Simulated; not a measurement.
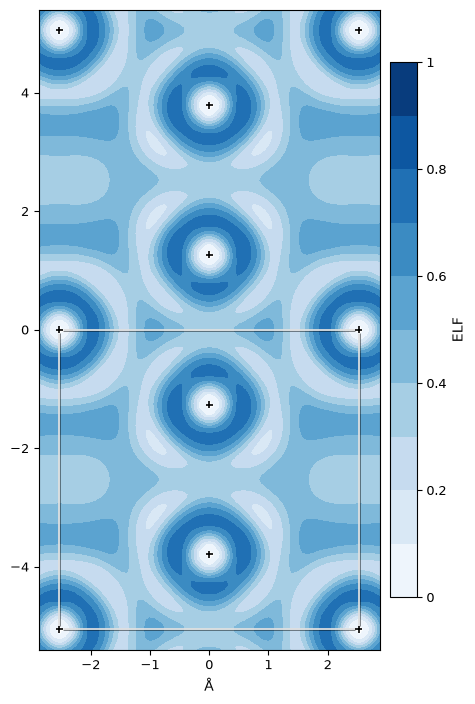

The ELF on a plane through atoms (crosses mark nuclei in the plane).

Computed with DFT r2SCAN, scalar-relativistic, plane waves, PAW.

Candidates:
A. W, a = 5.05 Å, b = 5.05 Å, c = 5.05 Å, α = 90.00°, β = 90.00°, γ = 90.00°. Space group Pm-3n.
B. C, a = 3.56 Å, b = 3.56 Å, c = 3.56 Å, α = 90.00°, β = 90.00°, γ = 90.00°. Space group Fd-3m.
C. HfS3, a = 5.14 Å, b = 3.61 Å, c = 9.23 Å, α = 90.00°, β = 97.45°, γ = 90.00°. Space group P2₁/m; a cell that goes back to a database of computed crystals (as listed there, or changed since), not necessarily the ambient phase.

**Which candidate gave the map?**

Candidate A: W on the (001) plane of the conventional cell, which holds W. W–W (2.53 Å): the ELF is about 0.40 at the midpoint. W–W (2.82 Å): the ELF is about 0.40 at the midpoint.

Run times: 3 timed runs behind this (r2SCAN cell relaxation; inputs of 2 to 8 atoms) took 18 s to 5.7 min of wall time each, on 1 to 2 threads of Arm Neoverse V2 or Intel Xeon at 2.5 GHz (Skylake/Cascade Lake). The hosts were shared, so the times are rough. The program was a development build.
